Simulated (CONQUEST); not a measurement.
**Ti: 7 runs along one coordinate**

System: Ti (Fm-3m, 2 atoms in the cell).
Method: Kohn-Sham DFT of a periodic cell, PBE, PseudoDojo NC PBE, no spin polarisation (CONQUEST 1.3).

The 7 runs differ only in the geometry, by an even scaling of the cell at fixed fractional positions. The structure derives from an entry of the Crystallography Open Database.

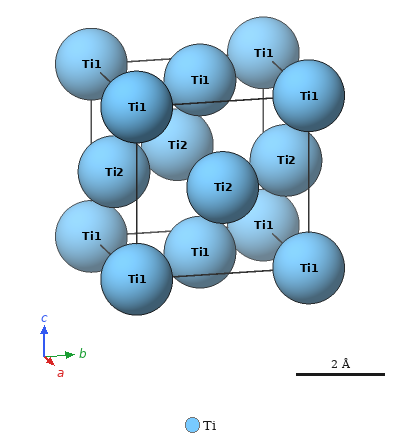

Figure 1. The structure of run 4 (spheres-only view of the cell 2 times as large as that of the calculation, set on its symmetry axes, seen slightly off an axis; atoms are numbered from 1 in the order of the input).

### Input of run 4
```
IO.Title Ti
IO.Coordinates coords.dat
IO.FractionalAtomicCoords T
IO.Iprint 2
IO.Iprint_init 1
General.NumberOfSpecies 1
General.PseudopotentialType hamann
AtomMove.TypeOfRun static
AtomMove.FullStress T
Grid.PointsAlongX 32
Grid.PointsAlongY 32
Grid.PointsAlongZ 48
DM.SolutionMethod diagon
Diag.MPMesh T
Diag.GammaCentred T
Diag.MPMeshX 9
Diag.MPMeshY 9
Diag.MPMeshZ 7
Diag.kT 0.00183747
minE.SCTolerance 1e-6
SC.MaxIters 100
IO.AtomChargeOutput T
%block ChemicalSpeciesLabel
1 47.880 Ti
%endblock
```

Command:
```bash
OMP_NUM_THREADS=1 Conquest
```

Lattice vectors (Å) and fractional positions of run 4:
```
   2.870854    0.000000    0.000000
   0.000000    2.870854    0.000000
   0.000000    0.000000    4.060000
Ti  0.000000  0.000000  0.000000
Ti  0.500000  0.500000  0.500000
```

Run 2 has the same physical settings and fractional positions; its lattice vectors (Å) are:
```
   2.832053    0.000000    0.000000
   0.000000    2.832053    0.000000
   0.000000    0.000000    4.005128
```

### Results, with one run withheld

| run | volume per atom (Å³) | free energy per atom, from the lowest run given (meV) | pressure (GPa) |
| --- | --- | --- | --- |
| 1 | 15.727 | 82.09 | 14.87 |
| 2 | 16.062 | ? | ? |
| 3 | 16.396 | 33.25 | 9.14 |
| 4 | 16.731 | 16.58 | 6.08 |
| 5 | 17.065 | 7.42 | 3.04 |
| 6 | 17.400 | 0.95 | 2.06 |
| 7 | 17.735 | 0.00 | −1.05 |

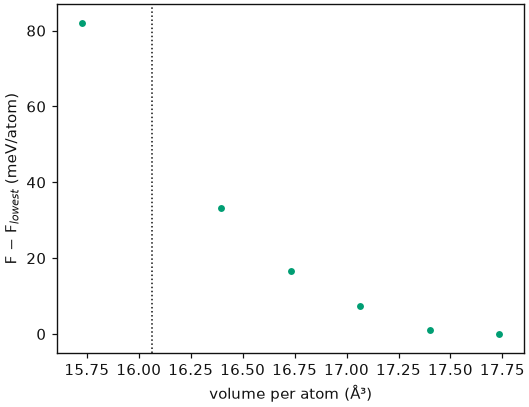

Figure 2. Free energy per atom of the runs given; the dotted line marks run 2.

Fit the runs given and predict run 2.

A cubic polynomial in V^(−2/3) (the Birch–Murnaghan form), fitted to the 6 runs given, misses them by at most 0.66 meV per atom. With x = V^(−2/3) − 0.15233 Å⁻², it reads F = 13.977 + 5747 x + 5.8161e+05 x² − 8.196e+05 x³ (meV per atom). At run 2 it gives 54.36 meV per atom, and the run itself gives 54.38. The slope of the fit gives a pressure −dF/dV of 11.72 GPa there, and the run prints 11.26 GPa. The two needn't agree exactly: the fit is approximate, and the printed stress is taken on a finite basis. The fit has its minimum at 17.664 Å³ per atom, where V d²F/dV² gives 104 GPa: the bulk modulus at this level, since symmetry fixes the shape and the positions.

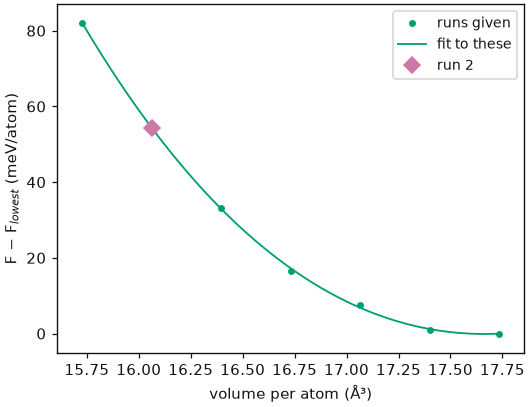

Figure 3. The fit and the withheld run.

### Some lines of the output (run 2)
```
[...]
          DFT Total Energy                 :      -118.677059373580406 Ha
          Free Energy (E-TS)               :      -118.690456547220705 Ha
          DFT Total Energy                 :      -118.689280935634457 Ha
          Free Energy (E-TS)               :      -118.690425900945073 Ha
          DFT Total Energy                 :      -118.689367403608799 Ha
          Free Energy (E-TS)               :      -118.690439953507621 Ha
          DFT Total Energy                 :      -118.689368177668186 Ha
          Free Energy (E-TS)               :      -118.690439932217600 Ha
          DFT Total Energy                 :      -118.689368472700664 Ha
          Free Energy (E-TS)               :      -118.690439939567725 Ha
          DFT Total Energy                 :      -118.689368419291981 Ha
      | Free Energy as E-TS      =      -118.690439939567725 Ha
      |* DFT total energy        =      -118.689368419291981 Ha
    force: Average pressure:     11.25731939 GPa
```

Notes: With a small basis of atomic orbitals these values can differ much from converged plane-wave results.

Run times: 7 timed runs behind this (PBE equation of state) took 60 to 71 s of wall time each (median 63 s), on one thread of Intel Xeon Platinum 8581C (Emerald Rapids). The hosts were shared with other jobs.
